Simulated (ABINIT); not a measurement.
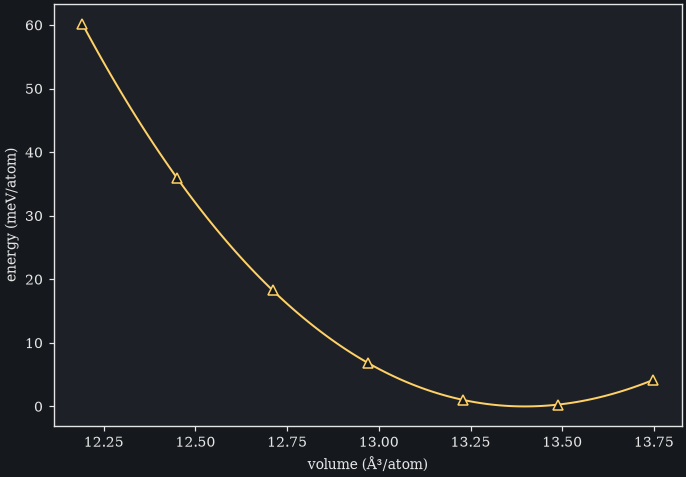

The picture above shows the energy against volume for CdO, space group Fm-3m (No. 225).

The given structure:
```yaml
crystal:
  lattice:
    - [0.00000, 2.34950, 2.34950]
    - [2.34950, 0.00000, 2.34950]
    - [2.34950, 2.34950, 0.00000]
  atoms:
    - { symbol: Cd, position: [0.00000, 0.00000, 0.00000] }
    - { symbol: O, position: [0.50000, 0.50000, 0.50000] }
```

Method: plane-wave DFT, no spin polarisation; energies at scaled volumes of the given cell, shape and fractions fixed, counted from the fit's minimum, third-order Birch-Murnaghan fit (ABINIT 10.8.3). Level: PBE with D2.

- k mesh: 10×10×10
- occupations: Fermi–Dirac
- smearing width: 0.05 eV
- potentials: JTH PAW PBE v2.0
- wave cutoff: 625.9 eV
- program settings: ecut fine grid 1224.51 eV

This calculation gives: equilibrium volume 13.40 Å³/atom and bulk modulus 152 GPa.

Now the level changes from PBE with D2 to PBE. The second calculation uses k mesh 10×10×10. What happens?

The equilibrium volume rises from 13.40 to 13.55 Å³/atom (+1.1 %) and the bulk modulus falls from 152 to 126 GPa (−17 %).

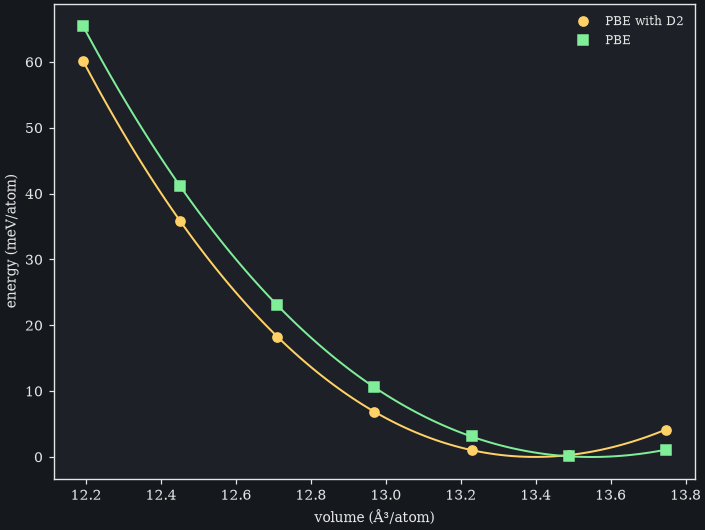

The two results together.

For both, limits of the calculation: pressures at fixed basis lie under the slope of the energies.

V0 and the bulk modulus come from third-order Birch–Murnaghan fits.

Wall-clock times with 2 atoms in the input: PBE+D2 equation of state, 1.9 min on one thread of Arm Neoverse V2; PBE equation of state, 2.4 min on one thread of Arm Neoverse V1. Launch command: `abinit run.abi > log 2>&1`. Each time covers all that its run computed. The hosts were shared, so the times are rough.
